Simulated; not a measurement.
## Two runs on La2O3

System: La2O3 (P-3m1, 5 atoms in the cell).
Method of run A: Kohn-Sham DFT of a periodic cell, PBE, all-electron LAPW, scalar-relativistic, no spin polarisation.

The structure derives from a Materials Project entry. Text and figures count atoms from 1; the logs count them from 0 in places.

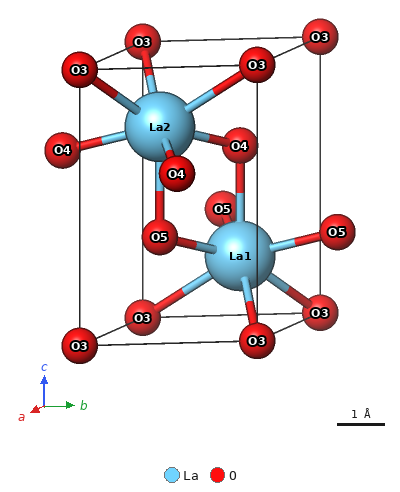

**Figure 1.** The structure (ball-and-stick view of the cell of the calculation, seen slightly off an axis; bonded neighbours outside the cell are drawn too; atoms are numbered from 1 in the order of the input). Near neighbours in the crystal (not all of them lie inside the picture): La has 7 O at 2.32 to 2.67 Å; O has 6 La at 2.67 Å; O has 4 La at 2.32 to 2.39 Å.

**The input, run A**
```yaml
crystal:
  lattice:
    - [3.8505354057, 0.0, 0.0]
    - [-1.9252677029, 3.3346614796, 0.0]
    - [0.0, 0.0, 5.9871847653]
  atoms:
    - { symbol: La, position: [0.3333333333, 0.6666666667, 0.24623568] }
    - { symbol: La, position: [0.6666666667, 0.3333333333, 0.75376432] }
    - { symbol: O, position: [0.0, 0.0, 0.0] }
    - { symbol: O, position: [0.3333333333, 0.6666666667, 0.64589065] }
    - { symbol: O, position: [0.6666666667, 0.3333333333, 0.35410935] }
kpoints:
  mp_grid: { grid: [8, 8, 5] }
scf:
  occupations: { method: fermi_dirac, width: 0.05 }
hamiltonian:
  xc: pbe
  pseudopotentials: { kind: all_electron, lapw: { basis_error: 0.001 } }
output:
  forces: true
  stress: true
  eigenvalues: true
```

Command:
```bash
dft run input.yaml --threads 4 --pin off --max-ram 14336MiB --backend cpu --events-out ev --progress --plain --runs-dir out
```

Hardware: 4 threads of AMD EPYC 7571, 128 GiB of memory available, shared host.

**Output, shortened to warnings, some set-up lines, iterations and results (run A)**
```
Basis set: ecut = 297.1831697480685 eV, 905 PW (Γ), exchange–correlation at level 2
Symmetry: 12 space group operations
k-points: 40 of 320
Initial density: superposition of atomic densities (chi_scale 0.1, normalization cell, long waves kept (reshape's long-wave potential 0.03 eV rms))
[...]
SCF iter   1: F=—  HF=-468376.566734 eV  |F-HF|=—  |Δ(HF+E_count)|=         —  Δρ=9.59e-2  dr2=9.83e0  ethr=1.29e-2  ⟨swp⟩=2.0  Hψ=12562  notcnv=0
SCF iter   2: F=—  HF=-468372.056848 eV  |F-HF|=—  |Δ(HF+E_count)|=    4.51e0  Δρ=2.53e-2  dr2=5.14e-1  ethr=6.75e-4  ⟨swp⟩=2.1  Hψ=10693  notcnv=0  defer=1
SCF iter   3: F=—  HF=-468371.026086 eV  |F-HF|=—  |Δ(HF+E_count)|=    1.03e0  Δρ=2.86e-2  dr2=9.97e-1  ethr=6.75e-4  ⟨swp⟩=3.2  Hψ=7026  notcnv=0
SCF iter   4: F=—  HF=-468370.994263 eV  |F-HF|=—  |Δ(HF+E_count)|=         —  Δρ=1.04e-2  dr2=1.35e-1  ethr=6.75e-4  ⟨swp⟩=3.1  Hψ=6751  notcnv=0
SCF iter   5: F=—  HF=-468370.935751 eV  |F-HF|=—  |Δ(HF+E_count)|=   5.85e-2  Δρ=7.24e-3  dr2=5.64e-2  ethr=1.78e-4  ⟨swp⟩=3.0  Hψ=6649  notcnv=0
SCF iter   6: F=—  HF=-468370.909196 eV  |F-HF|=—  |Δ(HF+E_count)|=   2.66e-2  Δρ=3.24e-3  dr2=1.05e-2  ethr=7.43e-5  ⟨swp⟩=3.0  Hψ=6457  notcnv=0
SCF iter   7: F=—  HF=-468370.911084 eV  |F-HF|=—  |Δ(HF+E_count)|=   1.89e-3  Δρ=1.68e-3  dr2=3.39e-3  ethr=1.38e-5  ⟨swp⟩=3.0  Hψ=6554  notcnv=0
SCF iter   8: F=—  HF=-468370.910741 eV  |F-HF|=—  |Δ(HF+E_count)|=   3.43e-4  Δρ=5.80e-4  dr2=4.10e-4  ethr=4.46e-6  ⟨swp⟩=3.0  Hψ=6041  notcnv=0
SCF iter   9: F=—  HF=-468370.910743 eV  |F-HF|=—  |Δ(HF+E_count)|=   1.85e-6  Δρ=1.07e-4  dr2=1.54e-5  ethr=5.39e-7  ⟨swp⟩=3.0  Hψ=6238  notcnv=0
SCF iter  10: F=—  HF=-468370.910777 eV  |F-HF|=—  |Δ(HF+E_count)|=   3.39e-5  Δρ=2.72e-5  dr2=1.40e-6  ethr=2.03e-8  ⟨swp⟩=3.0  Hψ=6226  notcnv=0
SCF iter  11: F=—  HF=-468370.910777 eV  |F-HF|=—  |Δ(HF+E_count)|=   1.84e-7  Δρ=1.14e-5  dr2=1.31e-7  ethr=1.84e-9  ⟨swp⟩=3.0  Hψ=6147  notcnv=0
SCF iter  12: F=-468370.910777 eV  HF=-468370.910777 eV  |F-HF|=6.98e-10  |Δ(HF+E_count)|=   4.61e-8  Δρ=3.43e-6  dr2=8.71e-9  ethr=1.72e-10  ⟨swp⟩=3.0  Hψ=6204  notcnv=0
SCF 1 converged in 12 iterations: F = -468370.910777 eV  dr2 = 8.71e-9
SCF converged after 12 iterations
Free energy (F): -468370.910777 eV
Harris-Foulkes:  -468370.910777 eV  (|F-HF|=6.98e-10)
Internal energy: -468370.910777 eV  (E = F + TS)
E sigma→0 (E₀):  -468370.910777 eV
Fermi energy:    15.503703 eV
--- Per-component energies (eV) ---
  E_band       = -4530.140310
  E_kinetic    = 499817.217077
  E_xc         = -11807.106382
  E_electrostatic = -956381.021472  (all electrons and nuclei)
  E_smearing   = -0.000000  (= −TS)
  E_closure    = 0.000000  (closes the sum)
  E_atoms      = -468329.423351  (free atoms, spherical and without spin; not in F)
  Σ components = -468370.910777   (vs F -468370.910777, Δ=0.00e0)
  Basis errors (estimates in eV, not in F): energy 5.0e-4 per atom: plane waves 4.6e-4 (2.6e-4 summed), levels above the bands 2.9e-33, relativity 2.2e-7, radial functions 4.3e-5, core shells 1.7e-6; eigenvalues (radial functions only) 3.7e-6; not estimated: angular momenta, meshes, grids; target …
--- Forces (eV/Å), atoms counted from 1 ---
  atom   1  La    -0.00000000    -0.00000000    -0.52131588
  atom   2  La     0.00000000     0.00000000     0.52131588
  atom   3  O      0.00000000    -0.00000000     0.00000000
  atom   4  O     -0.00000000    -0.00000000    -0.06627124
  atom   5  O      0.00000000     0.00000000     0.06627124
  max |Σ_I F_I| component: 1.85e-17 eV/Å
--- Stress (GPa, compression-positive) ---
       12.271490       0.000000       0.000000
        0.000000      12.271490       0.000000
        0.000000       0.000000      10.256306
  P = ⅓ Tr σ = 11.5998 GPa (115.998 kbar)
```

For run B the input was changed thus:
```diff
-    - [3.8505354057, 0.0, 0.0]
-    - [-1.9252677029, 3.3346614796, 0.0]
-    - [0.0, 0.0, 5.9871847653]
+    - [4.0078715265, 0.0, 0.0]
+    - [-2.0039357633, 3.4709185571, 0.0]
+    - [0.0, 0.0, 6.231826179]
```

What does this change do to the results?

With the same functional and potentials, run B lies 28.7 meV per atom lower. The gap on the mesh goes from 3.92 to 3.79 eV. The pressure goes from 11.60 to −5.15 GPa. The largest force goes from 0.521 to 0.388 eV/Å. The volume per atom goes from 15.38 to 17.34 Å³. The SCF takes 13 iterations against 12. The plane waves at Γ go from 905 to 881.

**Output, shortened to warnings, some set-up lines, iterations and results (run B)**
```
Basis set: ecut = 269.02560263471764 eV, 881 PW (Γ), exchange–correlation at level 2
Symmetry: 12 space group operations
k-points: 40 of 320
Initial density: superposition of atomic densities (chi_scale 0.1, normalization cell, long waves kept (reshape's long-wave potential 0.04 eV rms))
[...]
SCF iter   1: F=—  HF=-468376.874773 eV  |F-HF|=—  |Δ(HF+E_count)|=         —  Δρ=8.72e-2  dr2=1.01e1  ethr=1.33e-2  ⟨swp⟩=2.0  Hψ=12503  notcnv=0
SCF iter   2: F=—  HF=-468372.661885 eV  |F-HF|=—  |Δ(HF+E_count)|=    4.21e0  Δρ=2.70e-2  dr2=7.05e-1  ethr=9.26e-4  ⟨swp⟩=2.0  Hψ=10552  notcnv=0
SCF iter   3: F=—  HF=-468371.216582 eV  |F-HF|=—  |Δ(HF+E_count)|=    1.45e0  Δρ=2.84e-2  dr2=1.20e0  ethr=9.26e-4  ⟨swp⟩=3.5  Hψ=7022  notcnv=0
SCF iter   4: F=—  HF=-468371.165806 eV  |F-HF|=—  |Δ(HF+E_count)|=         —  Δρ=1.10e-2  dr2=1.86e-1  ethr=9.26e-4  ⟨swp⟩=3.2  Hψ=6685  notcnv=0
SCF iter   5: F=—  HF=-468371.105623 eV  |F-HF|=—  |Δ(HF+E_count)|=   6.02e-2  Δρ=8.77e-3  dr2=1.02e-1  ethr=2.45e-4  ⟨swp⟩=3.0  Hψ=6592  notcnv=0
SCF iter   6: F=—  HF=-468371.054375 eV  |F-HF|=—  |Δ(HF+E_count)|=   5.12e-2  Δρ=3.72e-3  dr2=1.67e-2  ethr=1.34e-4  ⟨swp⟩=3.0  Hψ=6427  notcnv=0
SCF iter   7: F=—  HF=-468371.055930 eV  |F-HF|=—  |Δ(HF+E_count)|=   1.56e-3  Δρ=2.30e-3  dr2=7.84e-3  ethr=2.20e-5  ⟨swp⟩=3.0  Hψ=6614  notcnv=0
SCF iter   8: F=—  HF=-468371.054410 eV  |F-HF|=—  |Δ(HF+E_count)|=   1.52e-3  Δρ=8.76e-4  dr2=1.14e-3  ethr=1.03e-5  ⟨swp⟩=3.0  Hψ=6004  notcnv=0
SCF iter   9: F=—  HF=-468371.054242 eV  |F-HF|=—  |Δ(HF+E_count)|=   1.68e-4  Δρ=9.50e-5  dr2=1.60e-5  ethr=1.50e-6  ⟨swp⟩=3.0  Hψ=6195  notcnv=0
SCF iter  10: F=—  HF=-468371.054297 eV  |F-HF|=—  |Δ(HF+E_count)|=   5.52e-5  Δρ=2.25e-5  dr2=1.38e-6  ethr=2.11e-8  ⟨swp⟩=3.1  Hψ=6386  notcnv=0
SCF iter  11: F=—  HF=-468371.054298 eV  |F-HF|=—  |Δ(HF+E_count)|=   4.47e-7  Δρ=2.00e-5  dr2=4.84e-7  ethr=1.82e-9  ⟨swp⟩=3.0  Hψ=6380  notcnv=0
SCF iter  12: F=—  HF=-468371.054297 eV  |F-HF|=—  |Δ(HF+E_count)|=   3.44e-7  Δρ=6.13e-6  dr2=3.64e-8  ethr=6.37e-10  ⟨swp⟩=3.0  Hψ=6202  notcnv=0
SCF iter  13: F=-468371.054297 eV  HF=-468371.054297 eV  |F-HF|=5.70e-9  |Δ(HF+E_count)|=   1.09e-8  Δρ=2.17e-6  dr2=5.44e-9  ethr=4.79e-11  ⟨swp⟩=3.0  Hψ=6222  notcnv=0
SCF 1 converged in 13 iterations: F = -468371.054297 eV  dr2 = 5.44e-9
SCF converged after 13 iterations
Free energy (F): -468371.054297 eV
Harris-Foulkes:  -468371.054297 eV  (|F-HF|=5.70e-9)
Internal energy: -468371.054297 eV  (E = F + TS)
E sigma→0 (E₀):  -468371.054297 eV
Fermi energy:    13.448616 eV
--- Per-component energies (eV) ---
  E_band       = -4708.171199
  E_kinetic    = 499792.806651
  E_xc         = -11801.410795
  E_electrostatic = -956362.450153  (all electrons and nuclei)
  E_smearing   = -0.000000  (= −TS)
  E_closure    = 0.000000  (closes the sum)
  E_atoms      = -468329.423351  (free atoms, spherical and without spin; not in F)
  Σ components = -468371.054297   (vs F -468371.054297, Δ=0.00e0)
  Basis errors (estimates in eV, not in F): energy 5.0e-4 per atom: plane waves 4.4e-4 (2.5e-4 summed), levels above the bands 3.4e-28, relativity 1.2e-7, radial functions 5.1e-5, core shells 5.2e-7; eigenvalues (radial functions only) 2.9e-6; not estimated: angular momenta, meshes, grids; target …
--- Forces (eV/Å), atoms counted from 1 ---
  atom   1  La    -0.00000000     0.00000000     0.38779396
  atom   2  La     0.00000000     0.00000000    -0.38779396
  atom   3  O      0.00000000     0.00000000     0.00000000
  atom   4  O      0.00000000     0.00000000     0.06874469
  atom   5  O      0.00000000    -0.00000000    -0.06874469
  max |Σ_I F_I| component: 3.70e-17 eV/Å
--- Stress (GPa, compression-positive) ---
       -5.795274      -0.000000       0.000000
       -0.000000      -5.795274      -0.000000
        0.000000      -0.000000      -3.869054
  P = ⅓ Tr σ = -5.1532 GPa (-51.532 kbar)
```

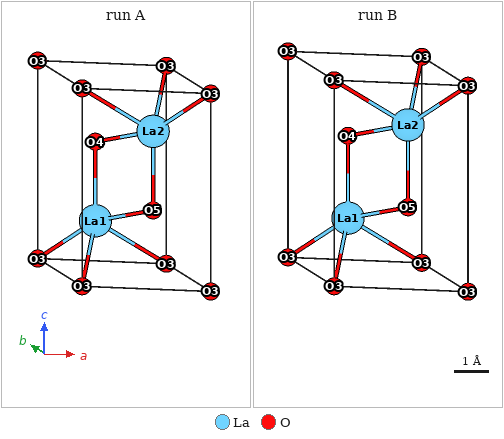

**Figure 2.** The two input geometries at one scale (ball-and-stick view of the cell of the calculation, seen slightly off an axis). No atom moves by more than 0.005 Å relative to the cell. Cell: a = b 3.851 → 4.008 Å (+4.1 %), c 5.987 → 6.232 Å (+4.1 %). Volume +12.8 %. Among the contacts that change: La1–O3 2.668 → 2.777 Å, La1–O4 2.393 → 2.491 Å, La1–O5 2.315 → 2.410 Å.

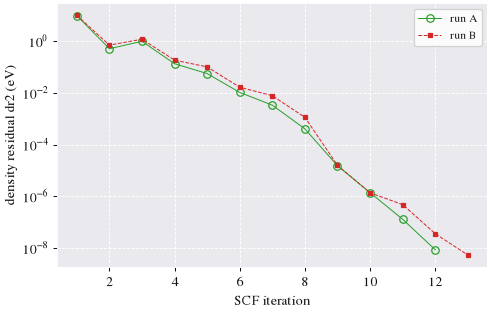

**Figure 3.** Convergence of the two runs: density residual dr2 against the SCF iteration. Run A takes 12 iterations in all, and run B takes 13.

**The two runs side by side**

| quantity | run A | run B |
| --- | --- | --- |
| outcome | converged | converged |
| free energy per atom (eV) | −93674.1822 | −93674.2109 |
| gap on the mesh (eV) | 3.92 | 3.79 |
| pressure (GPa) | 11.60 | −5.15 |
| volume per atom (Å³) | 15.38 | 17.34 |
| largest force (eV/Å) | 0.521 | 0.388 |
| SCF iterations | 12 | 13 |
| irreducible k-points | 40 | 40 |
| plane waves at Γ | 905 | 881 |
| wall time (shared host) | 31 s | 34 s |

For run A: The cell is under a pressure of 11.6 GPa at this level, so it is not at its volume of zero pressure. For run B: The cell is under a tension of 5.2 GPa at this level, so it is not at its volume of zero pressure.
